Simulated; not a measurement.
TaN (space group P6_3mc, No. 186). Coordinates: the end point of a relaxation with the program, DFT PBE, scalar-relativistic, plane waves, PAW.

```yaml
crystal:
  lattice:
    - [3.15189, 0.00000, 0.00000]
    - [-1.57595, 2.72962, 0.00000]
    - [0.00000, 0.00000, 6.10500]
  atoms:
    - { symbol: Ta, position: [0.33333, 0.66667, 0.03055] }
    - { symbol: Ta, position: [0.66667, 0.33333, 0.53055] }
    - { symbol: N, position: [0.33333, 0.66667, 0.35445] }
    - { symbol: N, position: [0.66667, 0.33333, 0.85445] }
```

Describe the stacking along c, naming the columns A, B, C as they first turn up.

Ta(A) – N(A) – Ta(B) – N(B) (four layers in 6.10 Å).

N layers alone: AB, the hexagonal close-packed type.

Ta: two tetrahedral sites, counted in one hexagonal cell.

Polytype symbol 2H, the symbol of a tetrahedral polytype (number of double layers in the repeat and lattice).

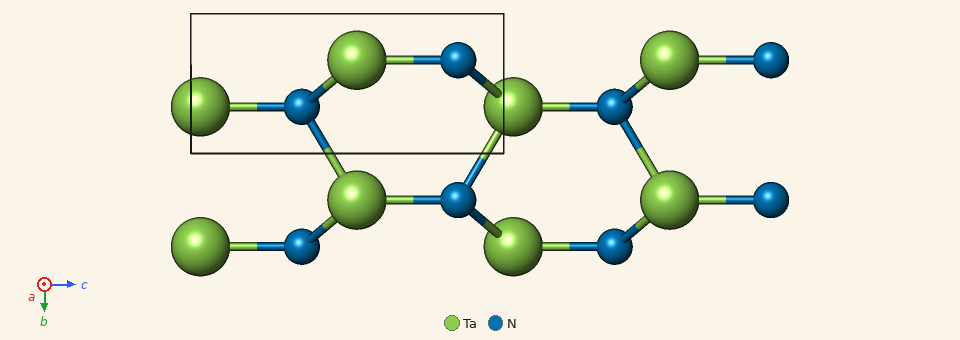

Projection along an edge of the hexagonal mesh, stacking direction c to the right. Every atom sits on one of the three columns of the mesh; call them A, B, C in the order in which they first turn up. The sequence starts with the first layer at or above the cell's origin.

A run of the PBE cell relaxation behind this (4 atoms in its input) took 42 s (wall time) on 2 threads of Arm Neoverse V1, with a peak memory of 0.51 GiB. Command: `dft run input.yaml --threads 2 --pin off --max-ram 5120MiB --backend cpu --events-out ev --progress --plain --runs-dir out`. The host was shared, and the program was a development build.
